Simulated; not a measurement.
ZnCu: single-point calculation

The run: single-point calculation of ZnCu (Pm-3m, 2 atoms in the cell). Method and program: DFT, PBEsol, plane waves, PAW, no spin polarisation.

The structure derives from an entry of the Crystallography Open Database. Figures and captions count atoms from 1; the log counts them from 0 in places.

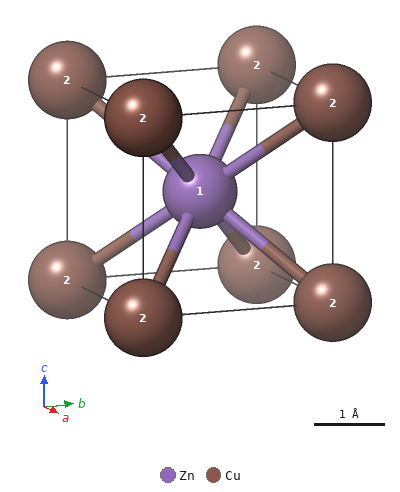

**Figure 1.** The input geometry (ball-and-stick view of the cell of the calculation, seen slightly off an axis; atoms are numbered from 1 in the order of the input). An atom can appear more than once, as a periodic image. Near neighbours in the periodic cell (some may lie outside the picture): Zn has 8 Cu at 2.53 Å; Cu has 8 Zn at 2.53 Å.

### Input
```yaml
crystal:
  lattice:
    - [2.9200023228, 0.0, 0.0]
    - [0.0, 2.9200023228, 0.0]
    - [0.0, 0.0, 2.9200023228]
  atoms:
    - { symbol: Zn, position: [0.5, 0.5, 0.5] }
    - { symbol: Cu, position: [0.0, 0.0, 0.0] }
basis:
  ecutwfc: "22.0 Ry"
  ecutrho_ratio: 4
kpoints:
  mp_grid: { grid: [18, 18, 18] }
hamiltonian:
  xc: pbesol
scf:
  occupations: { method: gaussian, width: 0.05 }
output:
  forces: true
  stress: true
  write_density: true
  write_potential: true
  elf: true
  volumetric_format: npy
```

Machine: 4 threads of Intel Xeon (Granite Rapids), 32 GiB of memory available, shared host.

Launched with:
```bash
dft run input.yaml --threads 4 --pin off --max-ram 7168MiB --backend cpu --events-out ev --progress --plain --runs-dir out
```

### Output
```
Warning: basis.ecutwfc = 299.325248705868 eV is below the records' recommended 420 eV, and the density's cutoff is lower with it unless basis.ecutrho_ratio is high enough to keep the records' density cutoff: compare with a run at a higher cutoff
Warning: basis.ecutrho_ratio = 4 (ecutrho = 1197.300994823472 eV) is below the records' recommended 1680 eV
Engine: dft, x86_64-unknown-linux-gnu
Pseudopotentials: kind: paw
Pseudopotential: Zn, paw, valence charge 12, recommended cutoff 420 eV (normal), Zn.paw
Pseudopotential: Cu, paw, valence charge 19, recommended cutoff 420 eV (normal), Cu.paw
Functional definition: PBEsol
  exchange = pbesol_x
  correlation = pbesol_c
Crystal: 2 atoms, lattice volume = 24.897 Å³
Basis set: ecut = 299.325248705868 eV, 257 PW (Γ), exchange–correlation on 36×36×36 points (8 copies of the dense FFT grid, shifted against one another)
Bands: 20, of which v1, the nominal top of the filled ones, is band 16 counted from 1 (15 counted from 0)
Symmetry: 48 space group operations
Space group: Pm-3m (ITA 221), of the structure as read, at distance tolerance 2.9e-5 Å
k-points: 220 of 5832
Non-local potential: Zn, projectors of the file, l = 0: 2, l = 1: 2, l = 2: 3, l = 3: 1
Non-local potential: Cu, projectors of the file, l = 0: 3, l = 1: 2, l = 2: 3, l = 3: 1
PAW form: soft (Blöchl's): semilocal exchange-correlation on the pseudo side does not see the compensation charge
PAW frozen core: Zn, regenerated for the run's functional, and the local potential with it (the file was generated under x = pbe(κ = 0.804, μ = 0.2195149727645171), c = pbe(β = 0.06672455060314922))
PAW frozen core: Cu, regenerated for the run's functional, and the local potential with it (the file was generated under x = pbe(κ = 0.804, μ = 0.2195149727645171), c = pbe(β = 0.06672455060314922))
PAW one-centre angular grid: Zn, 590 points (default); XC on 64 Gauss nodes
PAW one-centre angular grid: Cu, 590 points (default); XC on 64 Gauss nodes
Initial density: superposition of atomic densities (neutral atoms: chi_scale 0, normalization atom), corrected by the library's trained network
Initial wavefunctions: pseudopotential atomic-orbital guess
Functional: x = pbesol(κ = 0.804, μ = 0.12345679012345678), c = pbesol(β = 0.046)
SCF iter   1: F=—  HF=-9869.482834 eV  |F-HF|=—  |Δ(HF+E_count)|=         —  Δρ=1.67e-2  dr2=3.28e-2  ethr=1.77e-3  ⟨swp⟩=4.1  Hψ=17187  notcnv=0
preconditioner: auto → none  [metal: Δε(μ)=0.027 eV  Ē_g=12.907 eV  σ=0.050 eV  W_gap=0.28  n_scr=6 (ndim 8)  ℏωp=35.7 eV  f_vac=0.000  D(μ)=0.52/eV (n_scr^D=0)  sad-step TF]
SCF iter   2: F=—  HF=-9869.443783 eV  |F-HF|=—  |Δ(HF+E_count)|=   3.91e-2  Δρ=1.20e-2  dr2=2.16e-2  ethr=1.06e-4  ⟨swp⟩=2.0  Hψ=10455  notcnv=0  defer=105
SCF iter   3: F=—  HF=-9869.440689 eV  |F-HF|=—  |Δ(HF+E_count)|=   3.09e-3  Δρ=1.52e-3  dr2=3.27e-4  ethr=6.98e-5  ⟨swp⟩=2.2  Hψ=5433  notcnv=0  defer=105
SCF iter   4: F=—  HF=-9869.440483 eV  |F-HF|=—  |Δ(HF+E_count)|=   2.05e-4  Δρ=8.08e-4  dr2=1.04e-4  ethr=1.05e-6  ⟨swp⟩=2.7  Hψ=7299  notcnv=0  defer=105
SCF iter   5: F=—  HF=-9869.440411 eV  |F-HF|=—  |Δ(HF+E_count)|=   7.18e-5  Δρ=1.06e-4  dr2=1.40e-6  ethr=3.36e-7  ⟨swp⟩=2.4  Hψ=6641  notcnv=0  defer=105
SCF iter   6: F=—  HF=-9869.440338 eV  |F-HF|=—  |Δ(HF+E_count)|=   7.33e-5  Δρ=1.74e-5  dr2=2.71e-8  ethr=3.23e-10  ⟨swp⟩=6.3  Hψ=27494  notcnv=0
SCF iter   7: F=-9869.440338 eV  HF=-9869.440338 eV  |F-HF|=3.46e-11  |Δ(HF+E_count)|=   1.69e-8  Δρ=9.37e-7  dr2=8.36e-11  ethr=8.74e-11  ⟨swp⟩=4.3  Hψ=22513  notcnv=0
the search or the solves at the SCF's close seem to have found levels that the self-consistency loop had missed (the run counts 1). By its estimate they hold under 1e-12 electrons; where the run keeps them, the occupations were computed again with them
SCF 1 converged in 7 iterations: F = -9869.440338 eV  dr2 = 8.36e-11
  greatest PAW one-centre occupation: 1.000 electrons in one spin orbital (limit 2), on the Cu atom at site 1 (counted from 0), in its partial waves of l = 0
```

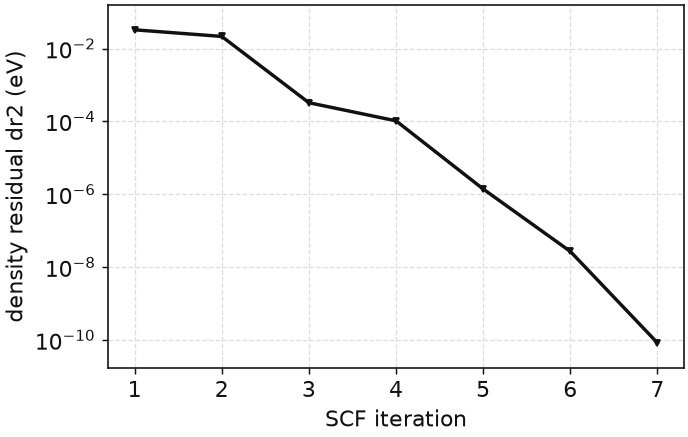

**Figure 2.** Convergence of the self-consistent field: density residual dr2 against the SCF iteration. The residual falls at every step.

```
SCF converged after 7 iterations
Free energy (F): -9869.440338 eV
Harris-Foulkes:  -9869.440338 eV  (|F-HF|=3.46e-11)
Internal energy: -9869.439761 eV  (E = F + TS)
E sigma→0 (E₀):  -9869.440049 eV
Entropy (-TS):   -0.000577 eV (-0.289 meV/atom)
Fermi energy:    14.780858 eV
--- Per-component energies (eV) ---
  E_band       = -312.925681
  E_kinetic    = 432.404012
  E_local      = -5743.030776  (includes V_loc(G=0)·N_el)
  E_nonlocal   = 1021.140969
  E_hartree    = 2508.881281
  E_xc         = -225.641655
  E_vxc        = -169.096550  (∫ρ·V_xc dr)
  E_paw        = -3429.600808  (= ΣΔE_a)
  E_vpaw       = -872.098415  (= ΣTr[D̂ρ^β])
  E_aug_tail   = -0.007059  (compensation charges beyond the density's cutoff)
  E_ewald      = -4434.589282
  E_core_change = 1.003557  (= ΣΔE_core)
  E_smearing   = -0.000577  (= −TS)
  E_closure    = 0.000000  (closes the sum)
  Σ components = -9869.440338   (vs F -9869.440338, Δ=0.00e0)
--- Forces (eV/Å), atoms counted from 1 ---
  atom   1  Zn     0.00000000    -0.00000000    -0.00000000
  atom   2  Cu    -0.00000000     0.00000000    -0.00000000
  max |Σ_I F_I| component: 1.87e-29 eV/Å
--- Stress (GPa, compression-positive) ---
        1.167007       0.000000       0.000000
        0.000000       1.167007       0.000000
        0.000000       0.000000       1.167007
  P = ⅓ Tr σ = 1.1670 GPa (11.670 kbar)
--- Band table (eV; the first three rows and the last of 220) ---
  k-point 0: bands = ["-98.0866", "-55.5978", "-55.5978", "-55.5978", "4.1989", "6.7715", "6.7715", "7.4922", "7.4922", "7.4922", "11.1094", "11.1094", "12.0188", "12.0188", "12.0188", "21.0611", "21.0611", "21.0611", "26.4795", "26.4795"]
  k-point 1: bands = ["-98.0936", "-55.6047", "-55.6021", "-55.6021", "4.2559", "6.7673", "6.7685", "7.4765", "7.4765", "7.4850", "11.0990", "11.1062", "11.9523", "11.9523", "11.9747", "20.4702", "21.1437", "21.1437", "26.3771", "26.6643"]
  k-point 2: bands = ["-98.0940", "-55.6058", "-55.6026", "-55.6026", "4.4257", "6.7872", "6.8048", "7.4616", "7.4616", "7.4922", "11.0880", "11.1215", "11.8928", "11.8928", "11.9648", "19.2295", "21.4076", "21.4076", "26.4617", "26.9827"]
  k-point 219: bands = ["-98.1013", "-55.6198", "-55.6198", "-55.6198", "6.8681", "6.8681", "6.8681", "7.7904", "7.7904", "10.3159", "10.3159", "10.3159", "12.2104", "12.2104", "18.7779", "19.1629", "19.1629", "19.1629", "19.3570", "19.3570"]
```

### File v_z.tsv
```
# z_ang	v_es[eV]	v_tot[eV]
# format = dft-planar-average/11
# xc	pbesol
# density_cutoff_ev	1197.300994823472
# datasets	Zn=:simpson_from_first_knot:soft:shift=-765113	Cu=:simpson_from_first_knot:soft:shift=-1116002
# lattice	2.920002323	0.000000000	0.000000000
# lattice	0.000000000	2.920002323	0.000000000
# lattice	0.000000000	0.000000000	2.920002323
# sites	2
# site	30	1.460001161	1.460001161	1.460001161
# site	29	0.000000000	0.000000000	0.000000000
0.000000	3.610629e0	-9.094162e0
0.162222	4.033679e0	-8.522558e0
0.324445	5.313454e0	-6.851865e0
0.486667	7.242417e0	-4.483838e0
0.648889	8.685131e0	-2.722513e0
0.811112	8.861908e0	-2.576906e0
0.973334	7.895046e0	-4.019216e0
1.135556	6.468241e0	-6.091042e0
1.297779	5.378205e0	-7.667957e0
1.460001	4.975256e0	-8.235128e0
1.622224	5.378205e0	-7.667957e0
1.784446	6.468241e0	-6.091042e0
1.946668	7.895046e0	-4.019216e0
2.108891	8.861908e0	-2.576906e0
2.271113	8.685131e0	-2.722513e0
2.433335	7.242417e0	-4.483838e0
2.595558	5.313454e0	-6.851865e0
2.757780	4.033679e0	-8.522558e0
```

### Summary

| quantity | value |
| --- | --- |
| outcome | converged |
| space group (tolerance 0.01 Å) | Pm-3m (221) |
| electrons treated | 31 |
| free energy | −9869.4403 eV |
| Fermi energy | 14.781 eV |
| pressure | 1.17 GPa |
| largest force (length of the vector) | under 0.001 eV/Å |
| wall time | 0.97 s (CPU time 3.2 s) |
| peak memory | 0.44 GiB |

### Notes

Settings noted for this run: kpoints.mp_grid.grid = [18, 18, 18], hamiltonian.xc = "pbesol", basis.ecutwfc = "22.0 Ry". These settings are looser than, or depart from, a standard set-up, so the numbers are not reference values for this system. Warnings of the run: the cutoff is below the recommended one.
